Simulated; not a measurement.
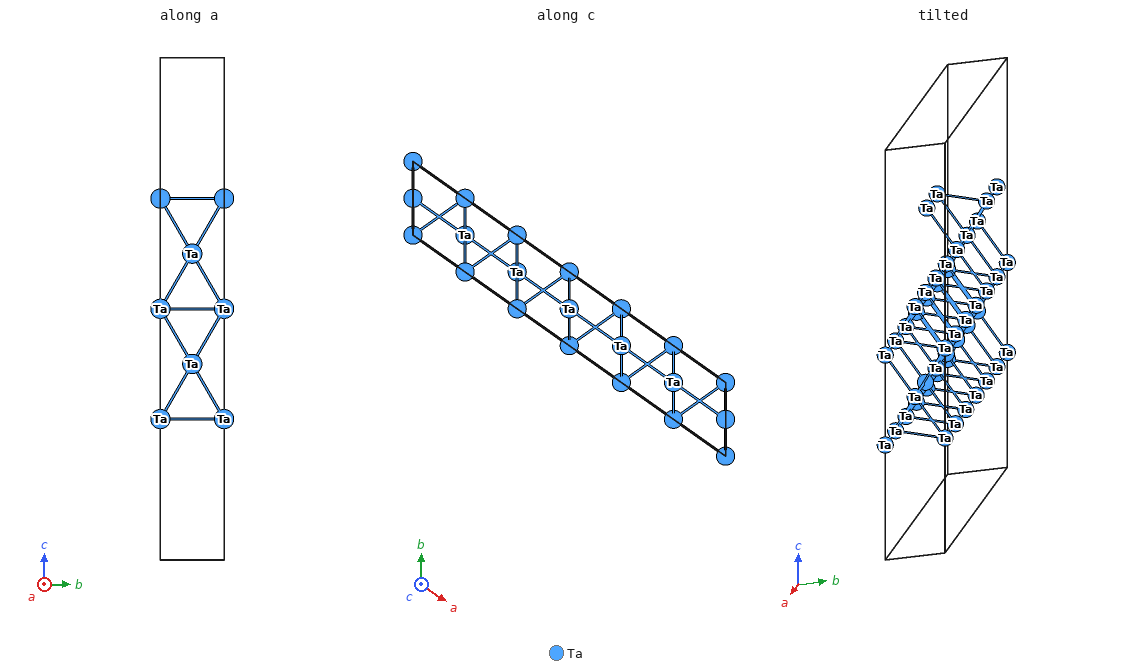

The image is a ball-and-stick drawing of a crystal, viewed along the a axis, along the c axis and slightly off an axis. The frame is the simulation cell; atoms at its boundary are shown with their periodic copies. Cell: a = 17.245 Å, b = 3.319 Å, c = 21.387 Å, α = 90.00°, β = 90.00°, γ = 125.26°.

Notes on the structure:

The element is tantalum. The cell holds 26 atoms. Taking every contact within bonding distance, one finds Ta 4 to 8 (mean 6.9). Some metal-metal contacts may not be counted. The contacts within bonding distance build Ta layers parallel to (001).

The initial geometry was a structure based on an entry of the Crystallography Open Database, from which, or from its relaxed cell, a slab was cut. Earlier steps of the study, as a rule a relaxation of our own, may have changed the cell and positions, so they can lie some per cent off the listed ones. It was set up as input for a calculation with the program.
